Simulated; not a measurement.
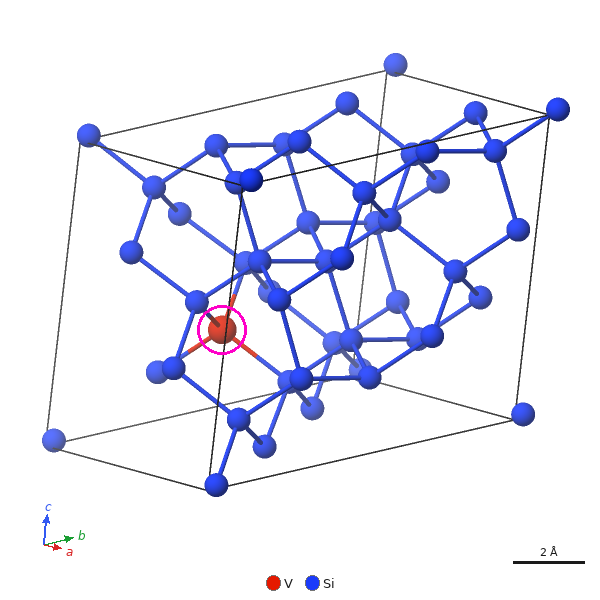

An orthographic ball-and-stick view of the structure, from a general direction. The frame is the supercell; atoms at its boundary are shown with their periodic copies. The host is Si, in a cell of 36 sites, and the cell carries a charge of -1. A ring marks the defect's site.

What kind of defect was put in?

Vanadium on a silicon site (a substitutional impurity). It is bonded to four Si in a tetrahedral arrangement at about 2.4 Å.

Theory: DFT PBE, scalar-relativistic, plane waves, PAW. Numerical settings: a cutoff energy of 420 eV, the zone sampled with 2×2×2 points, Gaussian smearing of 0.02 eV, collinear spins.

Is the defect magnetic?

Yes, a net moment of 2.0 μB per cell in this solution.

The atoms were relaxed in the host's cell with the program, DFT PBE, scalar-relativistic, plane waves, PAW.

Cost: the PBE relaxation behind this (36 atoms in its input) took 1.9 min of wall time on 4 threads of Arm Neoverse V2, with a peak memory of 2 GiB. The machine was shared, and the program was a development build.
